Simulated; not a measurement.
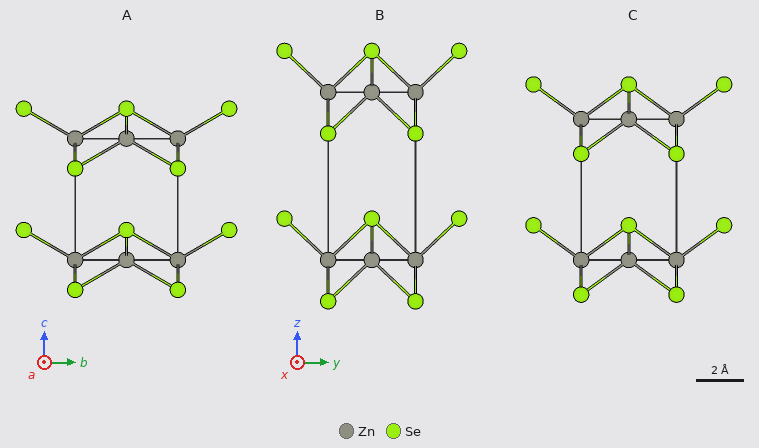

Crystalline ZnSe (P4/nmm): the ratio of the cell's length along z to its lengths across, counted as 1 for the reference, is changed at fixed volume (a c/a path), with the atoms kept at their fractional coordinates. x, y and z are the Cartesian axes of the input. A ball-and-stick model of the cell of the calculation, repeated 2 × 1 × 1 with one cell outlined, seen along the a axis.

Computed with DFT PBE+D3(BJ), scalar-relativistic, plane waves, PAW. Set-up: plane-wave cutoff 420 eV; k-point mesh 8 × 8 × 6; occupations gaussian; smearing width 0.05 eV; no spin polarisation. Energies (free energies at the smearing named) are counted from the cell as listed in its source, which wasn't relaxed.

### Order these geometries by energy, lowest first.

Lowest first: C (the relative ratio 1.00, 0.0 meV/atom), A (the relative ratio 0.80, 59.1 meV/atom), B (the relative ratio 1.30, 152.7 meV/atom). Over the whole scan: the lowest computed point lies at the relative ratio 1.00 (0.0 meV/atom). The unrelaxed reference is under a pressure of −2.1 GPa. The distortion keeps the space group P4/nmm. At the relative ratio 1.30 the cell of the drawing goes a 4.108 → 3.764 Å, b 4.108 → 3.764 Å, c 6.070 → 7.231 Å.

Time and hardware: 9 of the runs behind this (PBE+D3(BJ) single point; inputs of 4 atoms) took 3.4 to 4.3 s of wall time each (median 3.7 s), on one thread (processor not recorded). The program was a development build.
